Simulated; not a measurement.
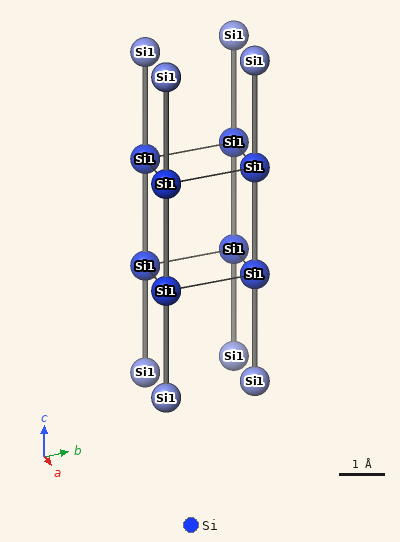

The structure as given in the input (ball-and-stick view of the cell of the calculation, seen slightly off an axis; neighbours outside the cell are drawn fainter; atoms are numbered from 1 in the order of the input). An atom can appear more than once, as a periodic image.

**What a change does: single-point calculation on Si**

System: Si (1 atom in the cell).
Method of run A: Kohn-Sham DFT of a periodic cell, r2SCAN0, built-in PAW, no spin polarisation.

The structure derives from a Materials Project entry. Text and figures count atoms from 1; the logs count them from 0 in places.

### The input, run A
```yaml
crystal:
  lattice:
    - [2.6205428149, 0.0, 0.0]
    - [-1.3102714075, 2.2694566494, 0.0]
    - [0.0, 0.0, 2.46635439]
  atoms:
    - { symbol: Si, position: [0.0, 0.0, 0.0] }
hamiltonian:
  xc: r2scan0
  pseudopotentials: { kind: paw }
kpoints:
  mp_grid: { grid: [6, 6, 6] }
scf:
  occupations: { method: fermi_dirac, width: 0.05 }
output:
  forces: true
  stress: true
  eigenvalues: true
```

Launched with:
```bash
dft run input.yaml --threads 2 --pin off --max-ram 5632MiB --backend cpu --events-out ev --progress --plain --runs-dir out
```

Hardware: 2 threads of Intel Xeon @ 2.50GHz (Skylake/Cascade Lake), 16 GiB of memory available, shared host.

### Output, shortened to warnings, some set-up lines, iterations and results (run A)
```
Warning: output.stress: scf.convergence.dr2_threshold = 1e-7 eV (the SCF's general default) is looser than the 1e-10 eV advised for a printed stress (1e-10 eV for each atom of the cell: 1). What an SCF threshold leaves in a stress goes as its square root, and in the free energy as the threshold itself, and one threshold admits the most on a small cell: of the crystals measured, under no hybrid …
Warning: output.stress: scf.exx.energy_threshold = 1e-6 eV is looser than the 1e-8 eV advised for a stress under a hybrid functional (1e-8 eV for each atom of the cell: 1). Every SCF of the exchange loop can meet its threshold on dr2 while the loop round them stops early: no threshold on dr2 bounds what that leaves in the stress. Set scf.exx.energy_threshold to 1e-8 eV or tighter. The threshold …
Basis set: ecut = 500 eV, 393 PW (Γ), exchange–correlation on 80×80×72 points (64 copies of the dense FFT grid, shifted against one another)
Symmetry: 24 space group operations
k-points: 28 of 216
Initial density: superposition of atomic densities (neutral atoms: chi_scale 0, normalization atom), corrected by the library's trained network
[...]
SCF iter   1: F=—  HF=-638.567715 eV  |F-HF|=—  |Δ(HF+E_count)|=         —  Δρ=4.63e-3  dr2=2.72e-3  dr2_τ=5.34e-3  ethr=1.77e-3  ⟨swp⟩=6.4  Hψ=817  notcnv=0
SCF iter   2: F=—  HF=-638.592110 eV  |F-HF|=—  |Δ(HF+E_count)|=   2.44e-2  Δρ=2.85e-3  dr2=8.57e-4  dr2_τ=4.05e-6  ethr=6.79e-5  ⟨swp⟩=3.5  Hψ=458  notcnv=0  defer=2
SCF iter   3: F=—  HF=-638.592941 eV  |F-HF|=—  |Δ(HF+E_count)|=   8.31e-4  Δρ=1.20e-4  dr2=1.05e-6  dr2_τ=5.08e-7  ethr=2.62e-8  ⟨swp⟩=3.5  Hψ=633  notcnv=0
SCF iter   4: F=—  HF=-638.592947 eV  |F-HF|=—  |Δ(HF+E_count)|=   5.81e-6  Δρ=2.43e-5  dr2=3.11e-8  dr2_τ=9.35e-10  ethr=2.62e-8  ⟨swp⟩=3.0  Hψ=288  notcnv=0
SCF iter   5: F=—  HF=-638.592947 eV  |F-HF|=—  |Δ(HF+E_count)|=   8.91e-8  Δρ=4.77e-6  dr2=1.58e-9  dr2_τ=5.48e-11  ethr=7.78e-10  ⟨swp⟩=3.0  Hψ=286  notcnv=0
[... 9 lines ...]
SCF iter   2: F=—  HF=-638.358503 eV  |F-HF|=—  |Δ(HF+E_count)|=   2.71e-7  Δρ=1.61e-5  dr2=2.92e-6  dr2_τ=2.97e-10  ethr=1.60e-8  ⟨swp⟩=2.0  Hψ=227  notcnv=0
SCF iter   3: F=—  HF=-638.358547 eV  |F-HF|=—  |Δ(HF+E_count)|=   4.36e-5  Δρ=3.52e-5  dr2=2.43e-7  dr2_τ=6.05e-10  ethr=3.08e-10  ⟨swp⟩=4.4  Hψ=356  notcnv=0  defer=2
SCF iter   4: F=—  HF=-638.358547 eV  |F-HF|=—  |Δ(HF+E_count)|=   9.28e-8  Δρ=2.64e-6  dr2=2.79e-8  dr2_τ=1.44e-11  ethr=3.08e-10  ⟨swp⟩=3.5  Hψ=306  notcnv=0
SCF iter   5: F=-638.358547 eV  HF=-638.358547 eV  |F-HF|=4.15e-9  |Δ(HF+E_count)|=   1.89e-7  Δρ=6.56e-6  dr2=7.46e-9  dr2_τ=2.23e-11  ethr=1.75e-11  ⟨swp⟩=4.2  Hψ=461  …
SCF 3 converged in 5 iterations: F = -638.358547 eV  dr2 = 7.46e-9
  Residual-converged pass: ⟨swp⟩=2.0  Hψ=221  notcnv=0  max |occ|·‖R‖ = 2.4e-6 eV (tolerance 2.4e-6 eV)  dr2=7.46e-9  dr2_τ=2.23e-11  dr2_onsite=7.82e-11  max |Δocc| = 1.3e-15
hybrid outer 2: dexx = +6.778e-8 eV, tail = 1.52e-8 eV, Δε = 3.71e-3 eV (about 4.71e-4 eV left of the loop's levels)
hybrid SCF converged: 2 outer / 10 inner (+6 warm-up), last move |dexx| = 6.78e-8 eV, tail = 1.52e-8 eV
Stability not checked: this state was not tested for a lower state beside it, because the functional holds exact exchange (a hybrid, or Hartree-Fock), whose exchange loop this test does not read (fock_operator; see scf.lower_state_search)
Free energy (F): -638.358547 eV
Frozen-core exchange: fock
Harris-Foulkes:  -638.358547 eV  (|F-HF|=4.15e-9)
Internal energy: -638.358475 eV  (E = F + TS)
E sigma→0 (E₀):  -638.358511 eV
Entropy (-TS):   -0.000072 eV (-0.072 meV/atom)
Fermi energy:    11.022833 eV
--- Per-component energies (eV) ---
  E_band       = 13.226997
  E_kinetic    = 41.620876
  E_local      = 0.452832  (includes V_loc(G=0)·N_el)
  E_nonlocal   = 24.405389
  E_hartree    = 1.020626
  E_xc         = -40.938237
  E_vxc        = -39.283790  (∫ρ·V_xc dr)
  E_exx        = -7.105200  (= α·E_x^exact, valence–valence)
  E_paw        = -523.089363  (= ΣΔE_a)
  E_vpaw       = -3.062795  (= ΣTr[D̂ρ^β])
  E_aug_tail   = 0.000005  (compensation charges beyond the density's cutoff)
  E_vtau       = 1.263666  (kinetic-family band-sum trace: ∫τ·v_τ [+ j·A + Jᵃ·Aᵃ] dr)
  E_ewald      = -134.616768
  E_core_change = -0.108635  (= ΣΔE_core)
  E_smearing   = -0.000072  (= −TS)
  E_closure    = -0.000000  (closes the sum)
  Σ components = -638.358547   (vs F -638.358547, Δ=-1.14e-13)
--- Forces (eV/Å), atoms counted from 1 ---
  atom   1  Si     0.00000000     0.00000000     0.00000000
  max |Σ_I F_I| component: 5.14e-34 eV/Å
--- Stress (GPa, compression-positive) ---
       -0.762764       0.000000       0.000000
       -0.000000      -0.762764       0.000000
        0.000000       0.000000       8.448391
  P = ⅓ Tr σ = 2.3076 GPa (23.076 kbar)
```

Run B used a changed input.

### The two runs side by side

```csv
quantity,run A,run B
outcome,converged,converged
free energy per atom (eV),−638.3585,−638.4965
"energy per atom, smearing taken to zero (eV)",−638.3585,−638.4958
gap on the mesh (eV),0.00,0.00
pressure (GPa),2.31,3.17
largest force (eV/Å),0.000,0.000
SCF iterations,16,13
irreducible k-points,28,28
plane waves at Γ,393,393
wall time (shared host),5.6 s,5.5 s
```

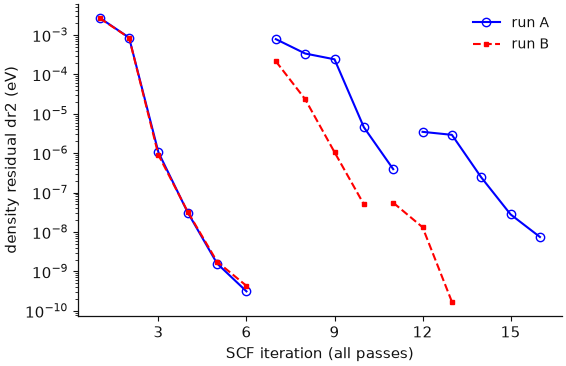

Convergence of the two runs: density residual dr2 against the SCF iteration. A break in a curve parts two SCF passes. Run A takes 16 iterations in all, and run B takes 13.

Which change of the input explains these differences?

The change (lines with − go, lines with + come):
```diff
-  xc: r2scan0
+  xc: r2scanh
```

The total energies belong to different methods, so their difference says nothing on which is more stable or more accurate. The pressure goes from 2.31 to 3.17 GPa. The functional changes from r2scan0 to r2scanh. The SCF takes 13 iterations against 16.

### Output, shortened to warnings, some set-up lines, iterations and results (run B)
```
Warning: output.stress: scf.convergence.dr2_threshold = 1e-7 eV (the SCF's general default) is looser than the 1e-10 eV advised for a printed stress (1e-10 eV for each atom of the cell: 1). What an SCF threshold leaves in a stress goes as its square root, and in the free energy as the threshold itself, and one threshold admits the most on a small cell: of the crystals measured, under no hybrid …
Warning: output.stress: scf.exx.energy_threshold = 1e-6 eV is looser than the 1e-8 eV advised for a stress under a hybrid functional (1e-8 eV for each atom of the cell: 1). Every SCF of the exchange loop can meet its threshold on dr2 while the loop round them stops early: no threshold on dr2 bounds what that leaves in the stress. Set scf.exx.energy_threshold to 1e-8 eV or tighter. The threshold …
Basis set: ecut = 500 eV, 393 PW (Γ), exchange–correlation on 80×80×72 points (64 copies of the dense FFT grid, shifted against one another)
Symmetry: 24 space group operations
k-points: 28 of 216
Initial density: superposition of atomic densities (neutral atoms: chi_scale 0, normalization atom), corrected by the library's trained network
[...]
SCF iter   1: F=—  HF=-638.567837 eV  |F-HF|=—  |Δ(HF+E_count)|=         —  Δρ=4.59e-3  dr2=2.66e-3  dr2_τ=5.34e-3  ethr=1.77e-3  ⟨swp⟩=6.4  Hψ=817  notcnv=0
SCF iter   2: F=—  HF=-638.592238 eV  |F-HF|=—  |Δ(HF+E_count)|=   2.44e-2  Δρ=2.84e-3  dr2=8.50e-4  dr2_τ=4.07e-6  ethr=6.65e-5  ⟨swp⟩=3.5  Hψ=459  notcnv=0  defer=2
SCF iter   3: F=—  HF=-638.593074 eV  |F-HF|=—  |Δ(HF+E_count)|=   8.37e-4  Δρ=1.13e-4  dr2=9.02e-7  dr2_τ=5.08e-7  ethr=2.25e-8  ⟨swp⟩=3.5  Hψ=639  notcnv=0
SCF iter   4: F=—  HF=-638.593080 eV  |F-HF|=—  |Δ(HF+E_count)|=   6.07e-6  Δρ=2.47e-5  dr2=3.24e-8  dr2_τ=1.04e-9  ethr=2.25e-8  ⟨swp⟩=3.0  Hψ=290  notcnv=0
SCF iter   5: F=—  HF=-638.593080 eV  |F-HF|=—  |Δ(HF+E_count)|=   9.49e-8  Δρ=4.96e-6  dr2=1.76e-9  dr2_τ=5.69e-11  ethr=8.10e-10  ⟨swp⟩=3.0  Hψ=286  notcnv=0
[... 6 lines ...]
SCF 2 converged in 4 iterations: F = -638.496540 eV  dr2 = 5.02e-8
SCF iter   1: F=—  HF=-638.496541 eV  |F-HF|=—  |Δ(HF+E_count)|=         —  Δρ=2.54e-5  dr2=5.54e-8  dr2_τ=7.39e-10  ethr=1.41e-8  ⟨swp⟩=5.6  Hψ=592  notcnv=0
SCF iter   2: F=—  HF=-638.496541 eV  |F-HF|=—  |Δ(HF+E_count)|=   4.77e-8  Δρ=1.32e-5  dr2=1.32e-8  dr2_τ=1.56e-10  ethr=1.39e-9  ⟨swp⟩=2.1  Hψ=231  notcnv=0  defer=2
SCF iter   3: F=-638.496541 eV  HF=-638.496541 eV  |F-HF|=2.30e-10  |Δ(HF+E_count)|=   2.42e-8  Δρ=1.44e-6  dr2=1.69e-10  dr2_τ=1.47e-12  ethr=3.30e-10  ⟨swp⟩=3.1  Hψ=283  …
SCF 3 converged in 3 iterations: F = -638.496541 eV  dr2 = 1.69e-10
  Residual-converged pass: ⟨swp⟩=3.0  Hψ=263  notcnv=0  max |occ|·‖R‖ = 1.9e-6 eV (tolerance 2.4e-6 eV)  dr2=1.72e-10  dr2_τ=1.48e-12  dr2_onsite=3.37e-12  max |Δocc| = 1.4e-12
hybrid outer 2: dexx = +5.680e-10 eV, tail = 3.48e-10 eV, Δε = 1.74e-4 eV (about 1.37e-5 eV left of the loop's levels)
hybrid SCF converged: 2 outer / 7 inner (+6 warm-up), last move |dexx| = 5.68e-10 eV, tail = 3.48e-10 eV
Stability not checked: this state was not tested for a lower state beside it, because the functional holds exact exchange (a hybrid, or Hartree-Fock), whose exchange loop this test does not read (fock_operator; see scf.lower_state_search)
Free energy (F): -638.496541 eV
Frozen-core exchange: fock
Harris-Foulkes:  -638.496541 eV  (|F-HF|=2.30e-10)
Internal energy: -638.495020 eV  (E = F + TS)
E sigma→0 (E₀):  -638.495781 eV
Entropy (-TS):   -0.001522 eV (-1.522 meV/atom)
Fermi energy:    10.976466 eV
--- Per-component energies (eV) ---
  E_band       = 15.772502
  E_kinetic    = 41.721102
  E_local      = 0.228214  (includes V_loc(G=0)·N_el)
  E_nonlocal   = 24.539705
  E_hartree    = 1.050366
  E_xc         = -47.747499
  E_vxc        = -46.376541  (∫ρ·V_xc dr)
  E_exx        = -2.842372  (= α·E_x^exact, valence–valence)
  E_paw        = -520.738153  (= ΣΔE_a)
  E_vpaw       = -2.530357  (= ΣTr[D̂ρ^β])
  E_aug_tail   = 0.000005  (compensation charges beyond the density's cutoff)
  E_vtau       = 1.774370  (kinetic-family band-sum trace: ∫τ·v_τ [+ j·A + Jᵃ·Aᵃ] dr)
  E_ewald      = -134.616768
  E_core_change = -0.089619  (= ΣΔE_core)
  E_smearing   = -0.001522  (= −TS)
  E_closure    = 0.000000  (closes the sum)
  Σ components = -638.496541   (vs F -638.496541, Δ=1.14e-13)
--- Forces (eV/Å), atoms counted from 1 ---
  atom   1  Si     0.00000000     0.00000000     0.00000000
  max |Σ_I F_I| component: 1.03e-33 eV/Å
--- Stress (GPa, compression-positive) ---
        0.192027       0.000000       0.000000
        0.000000       0.192027       0.000000
        0.000000       0.000000       9.125912
  P = ⅓ Tr σ = 3.1700 GPa (31.700 kbar)
```

For both runs: Warnings: the exchange loop's threshold is looser than advised for the stress; the SCF threshold is looser than advised for the printed stress.
